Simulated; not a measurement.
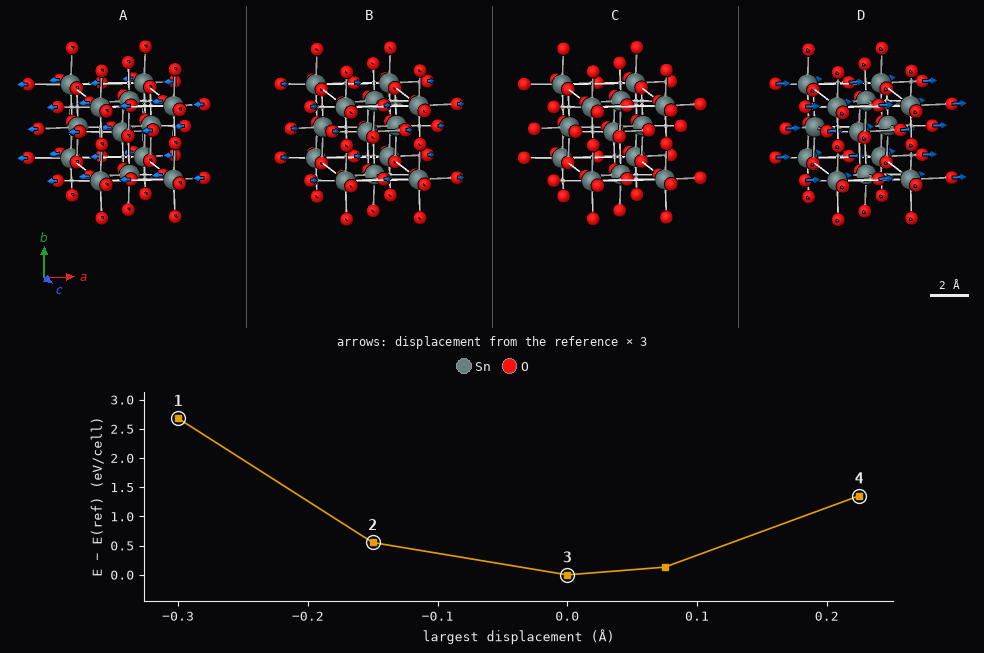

A crystal of SnO2 (I4_1/amd): a normal mode at the zone centre (one arbitrary combination within a set of 2 degenerate modes) is frozen in with the cell fixed, the amplitude being the largest displacement of an atom. The frames are shuffled; the numbered points of the plot belong to them. The picture is a ball-and-stick view of the conventional cell (2 times the calculation's cell), seen along the c axis, with a slight tilt. Blue arrows: displacements from the reference. Lengths and directions refer to the drawn axes.

All numbers below come from an electronic-structure code, DFT r2SCAN, scalar-relativistic, plane waves, PAW. Settings: plane-wave cutoff 500 eV; k-point mesh 10 × 10 × 10; occupations gaussian; smearing width 0.05 eV; no spin polarisation. Energies (free energies at the smearing named) are counted from the relaxed crystal.

**Which frame belongs to which numbered point?**

Point 1 is frame D (the amplitude −0.30 Å, 2.68 eV/cell); 2 is frame B (the amplitude −0.15 Å, 0.55 eV/cell); 3 is frame C (the amplitude 0.00 Å, 0.00 eV/cell); 4 is frame A (the amplitude 0.225 Å, 1.35 eV/cell). The harmonic wavenumber of the mode is 584 cm⁻¹, a stable vibration. Of the computed points the lowest is at the amplitude 0.00 Å, 0.00 eV/cell. The end points stand at 2.68 eV/cell (−0.30 Å) and 1.35 eV/cell (0.225 Å). At the highest point the shortest interatomic distance is 1.73 Å, against 2.06 Å in the reference.

Wall time of the runs, where recorded: r2SCAN single point (5 runs, 6 atoms), 15 to 42 s each; r2SCAN phonon run, 5.6 min. They ran on 2 threads of Arm Neoverse V2 or Intel Xeon 6975P-C (Granite Rapids). Launch command: `dft run input.yaml --threads 2 --pin off --max-ram 5120MiB --backend cpu --events-out ev --progress --plain --runs-dir out`. Each time covers all that its run computed. The hosts were shared, so the times are rough. The program was a development build.
